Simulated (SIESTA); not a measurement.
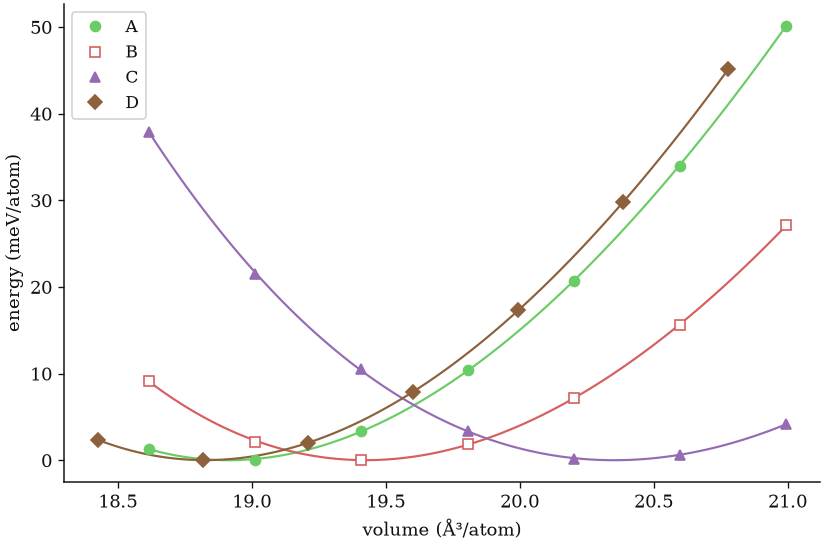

The picture above shows the energy against volume, with one curve for each functional, for ZnS (space group P6_3mc). The labels are replaced by letters. In alphabetical order the cases are: LDA; PBE; PBEsol; PBEsol + D3(BJ).

Computed with SIESTA 5.4.2: DFT in numerical atomic orbitals with pseudopotentials, no spin polarisation; energies at scaled volumes of the given cell, shape and fractions fixed, counted from the fit's minimum, third-order Birch-Murnaghan fit. All runs: no spin polarisation.

```json
{"setting": "occupations", "value": "Fermi–Dirac"}
{"setting": "smearing width", "value": "0.05 eV"}
{"setting": "potentials", "value": "PseudoDojo 0.4 standard, converted to PSML, two zetas on semicore shells"}
```

Which letter stands for which functional?

Answer. A: PBEsol + D3(BJ); B: PBEsol; C: PBE; D: LDA.

Limits of the calculation: mulliken charges mean little with such far-reaching orbitals (PBEsol, PBE, LDA); short basis over semicore shells; valence orbitals made in semicore potential; the atomic fractions, and in a volume scan the shape, are frozen while scaling, which makes layered, chain and framework solids too stiff.

Time and hardware: 18 timed runs behind this (inputs of 4 to 8 atoms) needed 39 s to 9.2 min of wall time each (median 78 s), on one thread of various AMD EPYC and Arm Neoverse processors. For example: PBEsol single point (7 runs), 39 to 47 s each; PBE equation of state, 9.2 min. This isn't a like-for-like benchmark. The hosts were shared with other jobs.
